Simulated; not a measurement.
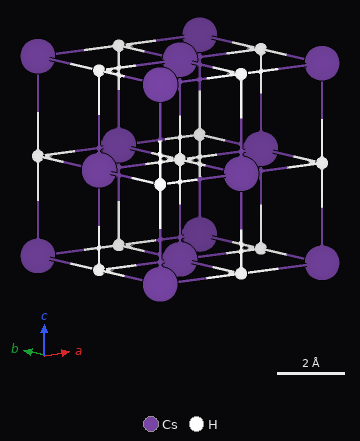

Lattice vibrations of solid CsH, at the zone centre. Style: ball-and-stick. Shown: the conventional cell (4 times the calculation's cell), from a free direction. Lengths and directions refer to the drawn axes.

All numbers below come from an electronic-structure code, DFT LDA, scalar-relativistic, plane waves, PAW.

Input
```yaml
crystal:
  lattice:
    - [0.0, 3.048617568, 3.048617568]
    - [3.048617568, 0.0, 3.048617568]
    - [3.048617568, 3.048617568, 0.0]
  atoms:
    - { symbol: Cs, position: [0.0, 0.0, 0.0] }
    - { symbol: H, position: [0.5, 0.5, 0.5] }
basis:
  ecutwfc: 420
kpoints:
  mp_grid: { grid: [8, 8, 8] }
hamiltonian:
  xc: lda
scf:
  occupations: { method: fixed }
output:
  eigenvalues: true
phonons:
  method: dfpt
  dielectric: true
  rigid_motions: translations
  raman: true
  eigenvectors: true
```

Command:
```bash
dft run input.yaml --threads 1 --pin off --max-ram 3072MiB --backend cpu --events-out ev --progress --plain --runs-dir out
```

Frequencies are those without the non-analytic (LO–TO) term.

List the optical modes.

Answer. The calculation's cell holds 2 atoms, so there are 3 optical modes, in 1 level. The optical modes span T₁u. No level is unstable.

```tsv
level	symmetry	frequency (cm⁻¹)	activity
1	T₁u	452	infrared-active
```

The modes drawn as arrows (one member of each degenerate set):

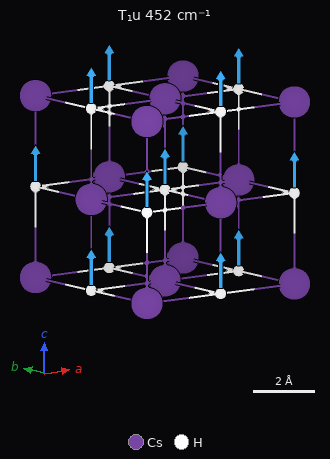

Time and hardware: a run of the LDA phonon calculation behind this took 25 s of wall time on one thread of Arm Neoverse V1, with a peak memory of 0.4 GiB. The host was shared, so the time is rough. The program was a development build.
